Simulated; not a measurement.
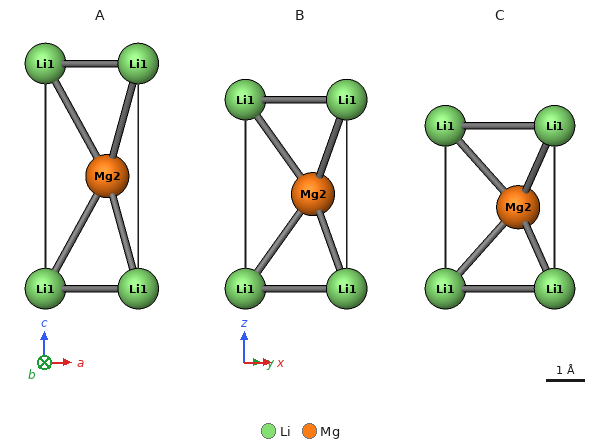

Energy scan for crystalline LiMg (P-6m2), in which the ratio of the cell's length along z to its lengths across, counted as 1 for the reference, is changed at fixed volume (a c/a path), with the atoms kept at their fractional coordinates. x, y and z are the Cartesian axes of the input. Style: ball-and-stick. Shown: the cell of the calculation, along the b axis.

Method: DFT PBEsol, scalar-relativistic, plane waves, PAW. Set-up: plane-wave cutoff 420 eV; k-point mesh 21 × 21 × 10; occupations gaussian; smearing width 0.15 eV; no spin polarisation. Energies (free energies at the smearing named) are counted from the cell as listed in its source, which wasn't relaxed.

> Order these geometries by energy, lowest first.

Lowest first: B (the relative ratio 1.00, 0.0 meV/atom), C (the relative ratio 0.80, 69.9 meV/atom), A (the relative ratio 1.30, 176.7 meV/atom). Over the whole scan: of the computed points the lowest is at the relative ratio 1.00, 0.0 meV/atom. At the ends of the scan the energy is 69.9 meV/atom (0.80) and 176.7 meV/atom (1.30). The distortion keeps the space group P-6m2. At the relative ratio 1.30 the cell of the drawing goes a 3.108 → 2.848 Å, b 3.108 → 2.848 Å, c 5.025 → 5.986 Å.

Time and hardware: 9 of the runs behind this (PBEsol single point; inputs of 2 atoms) took 10 to 13 s of wall time each (median 11 s), on one thread (processor not recorded). Launch command: `dft run input.yaml --threads 1 --pin off --max-ram 1228MiB --backend cpu --events-out ev --progress --plain --runs-dir out`. The program was a development build.
